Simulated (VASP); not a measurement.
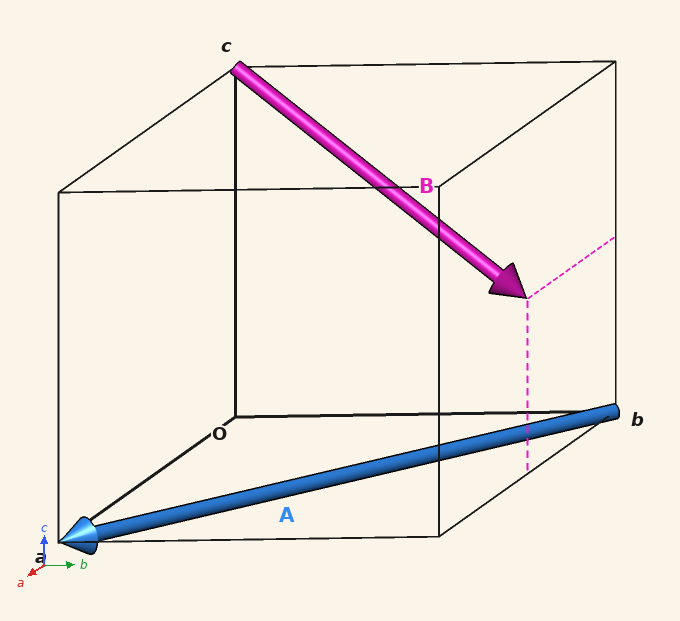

For SiO2, coordinates from a relaxation with VASP Kohn-Sham DFT of a periodic cell, LDA, VASP PAW LDA potentials, recommended (VASP): each arrow starts at a corner of the unit cell and ends on its surface; where a tip isn't a corner, dashed lines run from it parallel to the axes. Geometry calculated from the standardised cell; symmetry tolerance 0.002 Å.

a = 7.916 Å, b = 7.916 Å, c = 7.838 Å, α = 90.00°, β = 90.00°, γ = 120.00°.

Index the directions.

Arrow A runs from (0, 1, 0) to (1, 0, 0), so [1 −1 0], in four indices [1 −1 0 0]; Arrow B runs from (0, 0, 1) to (1/2, 1, 1/2), so [1 2 −1], in four indices [0 1 −1 −1].

How long is the vector ua + vb + wc in each case, and what angles do the directions make?

A 13.711 Å; B 15.793 Å. A–B: 115.7°.

In R32, No. 155, hexagonal axes, how many directions are equivalent to A (Laue class -3m, both senses counted)?

6.

Cost: the LDA cell relaxation behind this (9 atoms in its input) took 2.1 min of wall time on 4 MPI ranks of Intel Xeon Platinum 8488C (Sapphire Rapids). The command was `mpirun -np 4 vasp_std > vasp.out`. The host was shared with other jobs.
